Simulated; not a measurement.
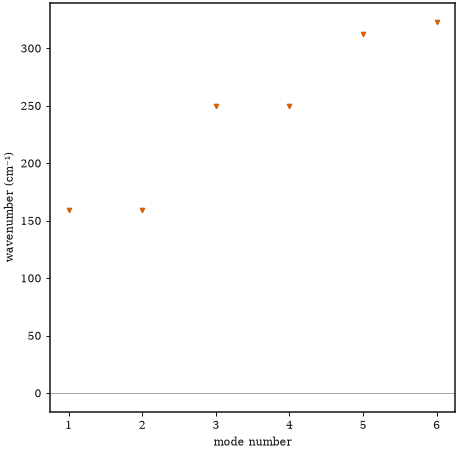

Plotted: zone-centre optical phonon frequencies (the three acoustic modes are left out).

Calculation: harmonic phonon frequencies at the zone centre with atoms at rest in the given cell, without the long-range term of polar modes, the three translations left out, imaginary frequencies are negative; plane waves with PAW datasets, Γ-centred k mesh. Level: PBEsol, no spin polarisation.

Question: For which of these solids was it computed?
A. AlGa₃N₄, P-43m (No. 215), 11.1 Å³/atom
B. ZrS₂, P-3m1 (No. 164), 22.4 Å³/atom
C. Ti₂O, P-3m1 (No. 164), 11.9 Å³/atom

Answer: B, ZrS₂: modes from 159.2 to 323.2 cm⁻¹. The others give: AlGa₃N₄, modes from 188.5 to 691.6 cm⁻¹; Ti₂O, modes from 159.4 to 503.6 cm⁻¹.

For AlGa₃N₄, limits of the calculation: response not fully shown to be converged on the k mesh.

For Ti₂O, limits of the calculation: metal sensitive to the k mesh; no spin polarisation, a magnetic state may lie lower.

Run times: 3 timed runs behind this (PBEsol phonon) took 1.9 to 5.6 min of wall time each, on 1 to 2 threads of various AMD EPYC and Intel Xeon processors. The hosts were shared, and the program was a development build.
